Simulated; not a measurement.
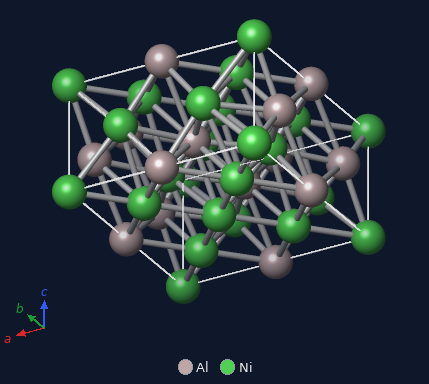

A ball-and-stick picture of a crystal structure, seen from a general direction. Thin lines show the conventional unit cell, with boundary atoms drawn in all their periodic places. Cell: a = 6.582 Å, b = 7.170 Å, c = 3.728 Å, α = 90.00°, β = 90.00°, γ = 90.00°.

Describe the crystal.

- The structure is one of Al3Ni5.
- The atoms follow space group Cmmm (No. 65); the Bravais lattice is base-centred orthorhombic.
- Content of the cell: 6 Al, 10 Ni (Z = 2).
- The numbers of neighbours within bonding distance are Al 12 and Ni 12.

The structure comes from a structure listed in the Materials Project. The cell was then strained or its atoms displaced on purpose. A calculation with the program used it as input.

At this level of theory the run's own cell isn't at rest (compressed, at 6 GPa), so its distances can differ from those at equilibrium, the more so the softer the solid.

Cost: the r2SCAN single point behind this (8 atoms in its input) took 55 s on 2 threads of Intel Xeon Platinum 8259CL (Skylake/Cascade Lake), with a peak memory of 0.97 GiB. The host was shared with other jobs. The program was a development build.
